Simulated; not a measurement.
## HfPt (Pm-3m): the states at the Fermi level

```
CELL_PARAMETERS angstrom
3.23000 0.00000 0.00000
0.00000 3.23000 0.00000
0.00000 0.00000 3.23000
ATOMIC_POSITIONS crystal
Hf 0.00000 0.00000 0.00000
Pt 0.50000 0.50000 0.50000
```

The calculation used DFT PBE, scalar-relativistic, plane waves, PAW; levels and slopes on a dense k mesh at the converged density. No spin polarisation. Mesh 34×34×34, interpolated with the band slopes. Cell and positions as given, without relaxation (residual pressure 21 GPa). Sheets, masses and frequencies are those of this strained cell.

Part 1: The sheets

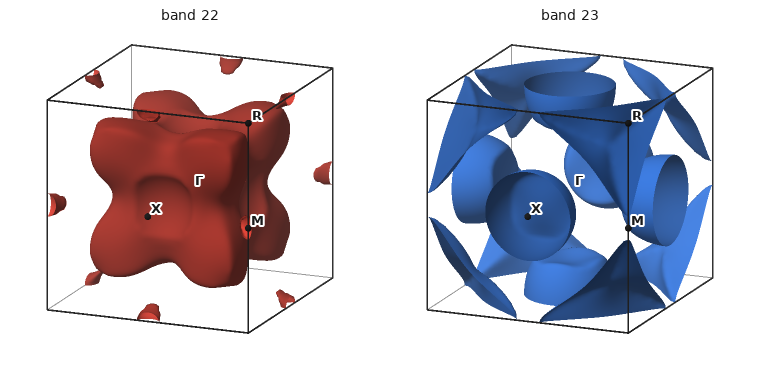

Fermi surface of this crystal. Each panel holds one band. The brighter face of a sheet looks towards empty states.

**What does each sheet look like, and where are the electron and hole pockets?**

Two bands cross the Fermi level; this is a three-dimensional metal.

Band 22: one hole pocket centred at Γ (27 % of the zone) and three hole pockets centred at M (each 0.09 % of the zone).
Band 23: one electron pocket centred at R (15 % of the zone) and three electron pockets centred at X (each 4.1 % of the zone).
A pocket cut by a face of the zone is counted once with the part on the opposite face.

**What does the calculation give for N(E_F) and the Drude plasma frequency?**

The density of states at the Fermi level is 1.5 states/eV per primitive cell. The intraband plasma frequency is 7.2 eV in all directions.

Part 2: Speeds

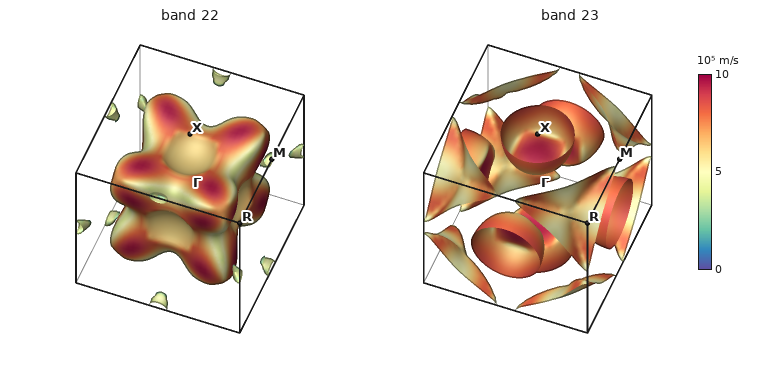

Fermi surface of this crystal, coloured by the Fermi speed.

**How fast are the electrons on each sheet?**

Band 22: 4.1 to 9.3 × 10⁵ m/s over most of the sheet, 6.4 × 10⁵ m/s on average over states. Band 23: 4.9 to 9.3 × 10⁵ m/s over most of the sheet, 7.0 × 10⁵ m/s on average over states.

Part 3: Weight on the atoms

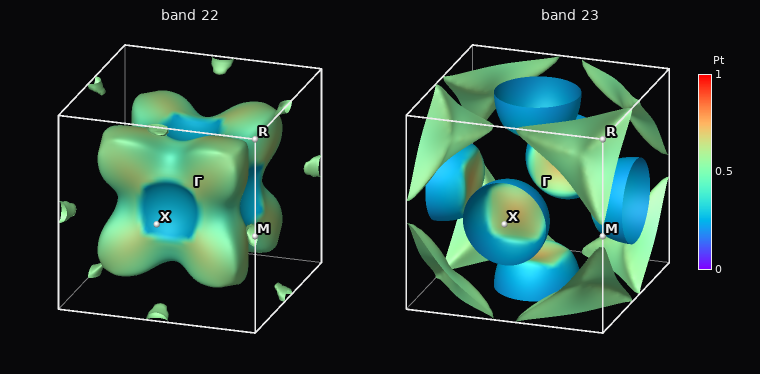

Fermi surface of this crystal, coloured by the weight of the states on Pt (Voronoi cells).

**On which elements do the states at the Fermi level lie?**

Band 22: Hf (51 %) and Pt (49 %). Band 23: Hf (56 %) and Pt (44 %).

Part 4: Cuts and bands

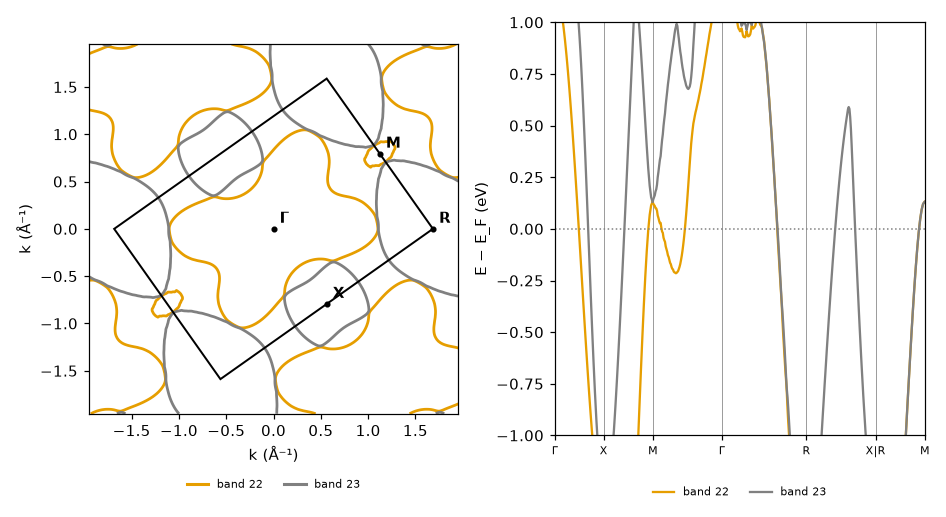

This crystal: cut through the Fermi surface in the plane through Γ, R and M, and the bands that cross the Fermi level.

**For each band, read its level at the labelled points (eV from the Fermi level).**

```csv
band,Γ,R,M,X
band 22,above,below,+0.13,below
band 23,above,below,+0.13,below
```

Negative values are filled states; "above" and "below" lie outside the plotted window.

Spin-orbit coupling is left out; with Hf and Pt it can split, shift or remove sheets. Necks and pockets thinner than about two mesh steps aren't resolved, so separate pockets may in truth be joined.

The run (self-consistency and the dense mesh) took 21 s on 1 thread of Intel(R) Xeon(R) 6975P-C (Granite Rapids), with other jobs on the host, peak memory 0.8 GiB.
